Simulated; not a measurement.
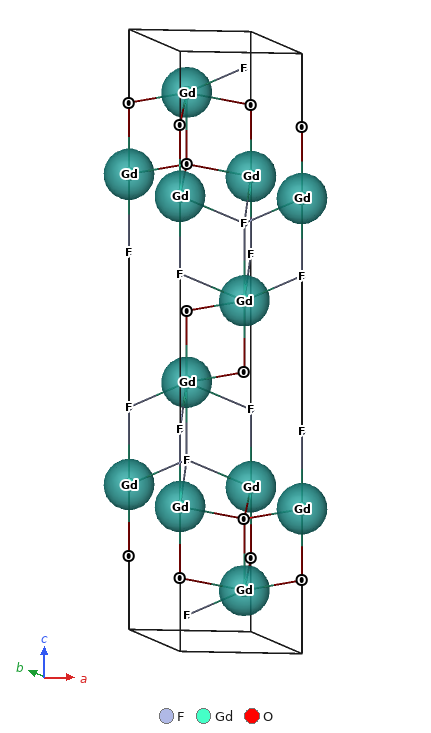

GdOF. Isosurface of the spin density (up minus down) at +0.5 e/Å³ (teal), seen at an oblique angle. Sticks mark near contacts.

Space group R-3m; a cell that goes back to a database of computed crystals (as listed there, or changed since), not necessarily the ambient phase; spin-polarised.

Theory: DFT PBEsol, scalar-relativistic, plane waves, PAW.

### Describe the spin distribution.

The largest spin moments sit on Gd: +6.8 μB (×6) in one cell of 18 atoms: parallel moments (a ferromagnetic arrangement) in this solution. The cell of the calculation (6 atoms) carries 14.0 μB of net spin moment.

The PBEsol cell relaxation behind this (6 atoms in its input) took 21 s (wall time) on 8 threads of Arm Neoverse V2, with a peak memory of 0.65 GiB. The host was shared with other jobs. The program was a development build.
